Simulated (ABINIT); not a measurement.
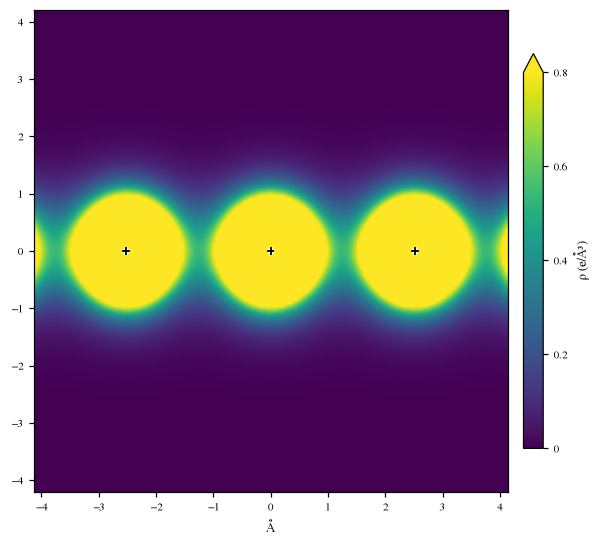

The valence charge density (pseudo) on a plane through atoms (crosses mark nuclei in the plane).

These are results of ABINIT 10.8.3, Kohn-Sham DFT of a periodic cell, PBE, JTH PAW PBE v2.0, not measurements.

Candidates:
A. In, a = 3.06 Å, b = 4.75 Å, c = 6.89 Å, α = 90.00°, β = 90.00°, γ = 90.00°. Space group P1; a generated structure, not necessarily the stable one.
B. Pt, a = 2.52 Å, b = 2.52 Å, c = 23.80 Å, α = 90.00°, β = 90.00°, γ = 90.00°. 
C. ZrS$_{3}$, a = 3.65 Å, b = 5.18 Å, c = 9.20 Å, α = 97.42°, β = 90.00°, γ = 90.00°. Space group P1; a structure from a database of computed crystals, not necessarily the ambient phase; not relaxed (largest force 0.5 eV/Å).

Q: Which system is this?

A: Candidate B: Pt on the (010) plane of the calculation cell, a cut from vacuum to vacuum, which holds Pt. Pt–Pt (2.52 Å): ρ is about 0.54 e/Å³ halfway.

Time and hardware: 3 timed runs behind this took 22 s to 8.2 min of wall time each, on 1 to 4 threads or MPI ranks of Arm Neoverse V1 or Arm Neoverse V2. Launch command of the longest: `abinit run.abi > log 2>&1`. The hosts were shared with other jobs.
